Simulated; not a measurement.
# Two runs on MgO

System: MgO (P6₃mc, 4 atoms in the cell).
Method of the first run: DFT PBE, scalar-relativistic, plane waves, PAW, PAW set soft_1, no spin polarisation.

The structure derives from a Materials Project entry. Text and figures count atoms from 1; the logs count them from 0 in places.

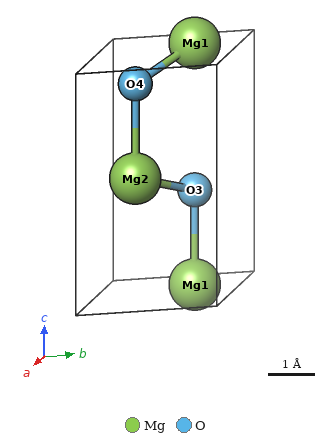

The input geometry (ball-and-stick view of the cell of the calculation, seen slightly off an axis; atoms are numbered from 1 in the order of the input). Near neighbours in the crystal (not all of them lie inside the picture): Mg has 4 O at 1.96 to 2.17 Å; O has 4 Mg at 1.96 to 2.17 Å.

### The input, the first run
```yaml
crystal:
  lattice:
    - [3.2379, 0.0, 0.0]
    - [-1.61895, 2.8041036549, 0.0]
    - [0.0, 0.0, 5.5313]
  atoms:
    - { symbol: Mg, position: [0.3333333333, 0.6666666667, 0.0063188013] }
    - { symbol: Mg, position: [0.6666666667, 0.3333333333, 0.5063188013] }
    - { symbol: O, position: [0.3333333333, 0.6666666667, 0.3982811987] }
    - { symbol: O, position: [0.6666666667, 0.3333333333, 0.8982811987] }
basis:
  ecutwfc: 520.0
kpoints:
  mp_grid: { grid: [9, 9, 6] }
hamiltonian:
  xc: pbe
  pseudopotentials: { kind: paw, paw: { folder: soft_1 } }
scf:
  occupations: { method: gaussian, width: 0.05 }
output:
  forces: true
  stress: true
  eigenvalues: true
```

Launched with:
```bash
dft run input.yaml --threads 1 --pin off --max-ram 2048MiB --backend cpu --events-out ev --progress --plain --runs-dir out
```

Hardware: 1 thread of Intel Xeon @ 2.50GHz (Skylake/Cascade Lake), 64 GiB of memory available, shared host.

### Output, shortened to warnings, some set-up lines, iterations and results (the first run)
```
Basis set: ecut = 520 eV, 1305 PW (Γ), exchange–correlation on 50×50×90 points (8 copies of the dense FFT grid, shifted against one another)
Symmetry: 12 space group operations
k-points: 48 of 486 (time reversal used)
Initial density: superposition of atomic densities (chi_scale 0.1, normalization cell, long waves kept (reshape's long-wave potential 0.00 eV rms))
[...]
SCF iter   1: F=—  HF=-4988.137595 eV  |F-HF|=—  |Δ(HF+E_count)|=         —  Δρ=6.80e-2  dr2=1.93e0  ethr=3.10e-3  ⟨swp⟩=6.1  Hψ=4746  notcnv=0
SCF iter   2: F=—  HF=-4987.837367 eV  |F-HF|=—  |Δ(HF+E_count)|=   3.00e-1  Δρ=3.63e-2  dr2=5.57e-1  ethr=3.10e-3  ⟨swp⟩=3.0  Hψ=2254  notcnv=0
SCF iter   3: F=—  HF=-4987.825688 eV  |F-HF|=—  |Δ(HF+E_count)|=   1.17e-2  Δρ=7.65e-3  dr2=4.25e-2  ethr=1.74e-3  ⟨swp⟩=3.0  Hψ=1816  notcnv=0
SCF iter   4: F=—  HF=-4987.832512 eV  |F-HF|=—  |Δ(HF+E_count)|=   6.82e-3  Δρ=1.87e-3  dr2=1.60e-3  ethr=1.33e-4  ⟨swp⟩=2.0  Hψ=1440  notcnv=0
SCF iter   5: F=—  HF=-4987.834365 eV  |F-HF|=—  |Δ(HF+E_count)|=   1.85e-3  Δρ=7.24e-4  dr2=1.81e-4  ethr=4.99e-6  ⟨swp⟩=2.1  Hψ=1754  notcnv=0
SCF iter   6: F=—  HF=-4987.834763 eV  |F-HF|=—  |Δ(HF+E_count)|=   3.97e-4  Δρ=8.90e-5  dr2=2.42e-6  ethr=5.67e-7  ⟨swp⟩=2.0  Hψ=1304  notcnv=0
SCF iter   7: F=—  HF=-4987.834771 eV  |F-HF|=—  |Δ(HF+E_count)|=   8.63e-6  Δρ=1.49e-5  dr2=1.04e-7  ethr=7.56e-9  ⟨swp⟩=2.0  Hψ=1344  notcnv=0
SCF iter   8: F=-4987.834772 eV  HF=-4987.834772 eV  |F-HF|=5.02e-9  |Δ(HF+E_count)|=   2.38e-7  Δρ=2.73e-6  dr2=2.96e-9  ethr=3.13e-10  ⟨swp⟩=6.3  Hψ=4204  notcnv=0
SCF 1 converged in 8 iterations: F = -4987.834772 eV  dr2 = 2.96e-9
SCF converged after 8 iterations
Free energy (F): -4987.834772 eV
Harris-Foulkes:  -4987.834772 eV  (|F-HF|=5.02e-9)
Internal energy: -4987.834772 eV  (E = F + TS)
E sigma→0 (E₀):  -4987.834772 eV
Fermi energy:    5.855517 eV
--- Per-component energies (eV) ---
  E_band       = -690.568092
  E_kinetic    = 481.677194
  E_local      = -3993.760110  (includes V_loc(G=0)·N_el)
  E_nonlocal   = 494.280945
  E_hartree    = 1376.665538
  E_xc         = -199.117383
  E_vxc        = -254.836396  (∫ρ·V_xc dr)
  E_paw        = -926.430905  (= ΣΔE_a)
  E_vpaw       = -171.261993  (= ΣTr[D̂ρ^β])
  E_aug_tail   = 0.000429  (compensation charges beyond the density's cutoff)
  E_ewald      = -2221.150480
  E_smearing   = -0.000000  (= −TS)
  E_closure    = -0.000000  (closes the sum)
  Σ components = -4987.834772   (vs F -4987.834772, Δ=0.00e0)
--- Forces (eV/Å), atoms counted from 1 ---
  atom   1  Mg     0.00000000     0.00000000     0.54918373
  atom   2  Mg     0.00000000    -0.00000000     0.54918373
  atom   3  O     -0.00000000     0.00000000    -0.54921187
  atom   4  O     -0.00000000    -0.00000000    -0.54921187
  max |Σ_I F_I| component: 5.63e-5 eV/Å
--- Stress (GPa, compression-positive) ---
        4.193642       0.000000      -0.000000
        0.000000       4.193642       0.000000
       -0.000000      -0.000000     -11.470180
  P = ⅓ Tr σ = -1.0276 GPa (-10.276 kbar)
```

The second run used a changed input.

### The two runs side by side

```csv
quantity,the first run,the second run
outcome,converged,converged
free energy per atom (eV),−1246.9587,−1246.9897
gap on the mesh (eV),3.40,3.71
pressure (GPa),−1.03,6.29
volume per atom (Å³),12.56,11.63
largest force (eV/Å),0.549,0.215
SCF iterations,8,8
irreducible k-points,48,48
plane waves at Γ,1305,1231
wall time (shared host),5.3 s,5 s
```

Which change of the input explains these differences?

The change (lines with − go, lines with + come):
```diff
-    - [0.0, 0.0, 5.5313]
+    - [0.0, 0.0, 5.1215474299]
```

With the same functional and potentials, the second run lies 31.0 meV per atom lower. The gap on the mesh goes from 3.40 to 3.71 eV. The pressure goes from −1.03 to 6.29 GPa. The largest force goes from 0.549 to 0.215 eV/Å. The volume per atom goes from 12.56 to 11.63 Å³. The number of SCF iterations is the same. The plane waves at Γ go from 1305 to 1231.

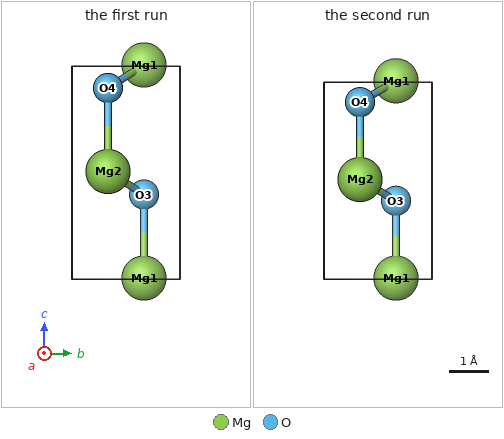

The two input geometries at one scale (ball-and-stick view of the cell of the calculation, along the a axis). The atoms keep their places relative to the cell (all moves are under 0.005 Å). The drawn cell changes as follows: a = b stay at 3.238 Å, c 5.531 → 5.122 Å (−7.4 %); the volume changes by −7.4 %. Among the contacts that change: Mg1–O3 2.168 → 2.007 Å, Mg1–O4 1.963 → 1.950 Å.

### Output, shortened to warnings, some set-up lines, iterations and results (the second run)
```
Basis set: ecut = 520 eV, 1231 PW (Γ), exchange–correlation on 50×50×80 points (8 copies of the dense FFT grid, shifted against one another)
Symmetry: 12 space group operations
k-points: 48 of 486 (time reversal used)
Initial density: superposition of atomic densities (chi_scale 0.1, normalization cell, long waves kept (reshape's long-wave potential 0.00 eV rms))
[...]
SCF iter   1: F=—  HF=-4988.273317 eV  |F-HF|=—  |Δ(HF+E_count)|=         —  Δρ=7.13e-2  dr2=2.00e0  ethr=3.10e-3  ⟨swp⟩=6.0  Hψ=4748  notcnv=0
SCF iter   2: F=—  HF=-4987.955695 eV  |F-HF|=—  |Δ(HF+E_count)|=   3.18e-1  Δρ=3.75e-2  dr2=5.45e-1  ethr=3.10e-3  ⟨swp⟩=3.0  Hψ=2261  notcnv=0
SCF iter   3: F=—  HF=-4987.960138 eV  |F-HF|=—  |Δ(HF+E_count)|=   4.44e-3  Δρ=1.28e-2  dr2=9.66e-2  ethr=1.70e-3  ⟨swp⟩=2.9  Hψ=1783  notcnv=0
SCF iter   4: F=—  HF=-4987.955098 eV  |F-HF|=—  |Δ(HF+E_count)|=   5.04e-3  Δρ=4.11e-3  dr2=5.42e-3  ethr=3.02e-4  ⟨swp⟩=2.0  Hψ=1503  notcnv=0
SCF iter   5: F=—  HF=-4987.957669 eV  |F-HF|=—  |Δ(HF+E_count)|=   2.57e-3  Δρ=1.13e-3  dr2=3.93e-4  ethr=1.69e-5  ⟨swp⟩=2.0  Hψ=1439  notcnv=0
SCF iter   6: F=—  HF=-4987.958556 eV  |F-HF|=—  |Δ(HF+E_count)|=   8.87e-4  Δρ=1.28e-4  dr2=4.75e-6  ethr=1.23e-6  ⟨swp⟩=2.0  Hψ=1416  notcnv=0
SCF iter   7: F=—  HF=-4987.958613 eV  |F-HF|=—  |Δ(HF+E_count)|=   5.72e-5  Δρ=2.22e-5  dr2=2.18e-7  ethr=1.48e-8  ⟨swp⟩=2.1  Hψ=1627  notcnv=0
SCF iter   8: F=-4987.958614 eV  HF=-4987.958614 eV  |F-HF|=8.12e-9  |Δ(HF+E_count)|=   3.88e-7  Δρ=4.08e-6  dr2=6.61e-9  ethr=3.13e-10  ⟨swp⟩=6.9  Hψ=4554  notcnv=0
SCF 1 converged in 8 iterations: F = -4987.958614 eV  dr2 = 6.61e-9
SCF converged after 8 iterations
Free energy (F): -4987.958614 eV
Harris-Foulkes:  -4987.958614 eV  (|F-HF|=8.12e-9)
Internal energy: -4987.958614 eV  (E = F + TS)
E sigma→0 (E₀):  -4987.958614 eV
Fermi energy:    6.862967 eV
--- Per-component energies (eV) ---
  E_band       = -664.847319
  E_kinetic    = 484.957613
  E_local      = -3896.219005  (includes V_loc(G=0)·N_el)
  E_nonlocal   = 494.495567
  E_hartree    = 1339.251593
  E_xc         = -200.216626
  E_vxc        = -256.334674  (∫ρ·V_xc dr)
  E_paw        = -926.157949  (= ΣΔE_a)
  E_vpaw       = -170.252404  (= ΣTr[D̂ρ^β])
  E_aug_tail   = 0.000416  (compensation charges beyond the density's cutoff)
  E_ewald      = -2284.070223
  E_smearing   = -0.000000  (= −TS)
  E_closure    = 0.000000  (closes the sum)
  Σ components = -4987.958614   (vs F -4987.958614, Δ=0.00e0)
--- Forces (eV/Å), atoms counted from 1 ---
  atom   1  Mg    -0.00000000     0.00000000     0.21524809
  atom   2  Mg    -0.00000000    -0.00000000     0.21524809
  atom   3  O     -0.00000000     0.00000000    -0.21528443
  atom   4  O     -0.00000000    -0.00000000    -0.21528443
  max |Σ_I F_I| component: 7.27e-5 eV/Å
--- Stress (GPa, compression-positive) ---
        8.240000       0.000000      -0.000000
        0.000000       8.240000      -0.000000
       -0.000000       0.000000       2.404527
  P = ⅓ Tr σ = 6.2948 GPa (62.948 kbar)
```
